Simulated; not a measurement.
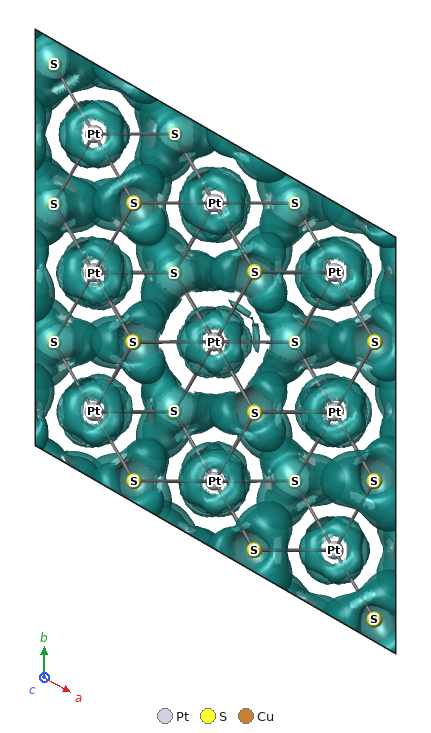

Figure 1: Interstitial Cu in PtS2 (54-site supercell, charge +1 at the neutral defect's positions). Change of density from the neutral defect, for each electron removed, positive where density is lost: teal surfaces at +0.0015, none at −0.0015 1/Å³, in the supercell (defect at the centre) seen along the c axis (the regions close to the nuclei are left out). Cores are masked to 0.9 Å (Pt), 0.7 Å (S) and 0.9 Å (Cu).

Host space group P-3m1; k mesh 3×3×1, Gaussian smearing of 0.05 eV; spin-polarised; the charge is compensated by a uniform background, with no correction for the cell's size. The Cu atom has relaxed 0.8 Å away from where it was put; distances are from its end position. The defect started at one place with small seeded moments; other sites and spin states weren't tried.

Computed with DFT PBE, scalar-relativistic, plane waves, PAW.

Core electrons are frozen (PAW), so the fields are smoothed inside the atomic spheres.

Where does the charge come from or go?

Answer. The map is the change of the whole density, so it holds the host's screening as well as the carrier: under 10 % of it stands above the even share that like atoms far from the site hold, and about 15 % lies on the nine atoms within 2.7 Å of the site, out of 55. Shares are sums over atomic cells sized by the Bader volumes. Neither charge state keeps a moment in this calculation; in the one with an odd electron count both spins share partly filled bands, which isn't shown to be the ground state. The neutral cell has no gap at its Fermi level: its highest electrons sit in a partly filled band, so moments needn't be whole; PBE's narrow gaps, its spreading of carriers and the small cell can add to this.

Run times: 3.4 min (charged defect), 7.2 s (perfect supercell) and 3.7 min (neutral defect), on 8 threads of AMD EPYC 7R43 64-Core Processor (Zen 3), on a shared host.
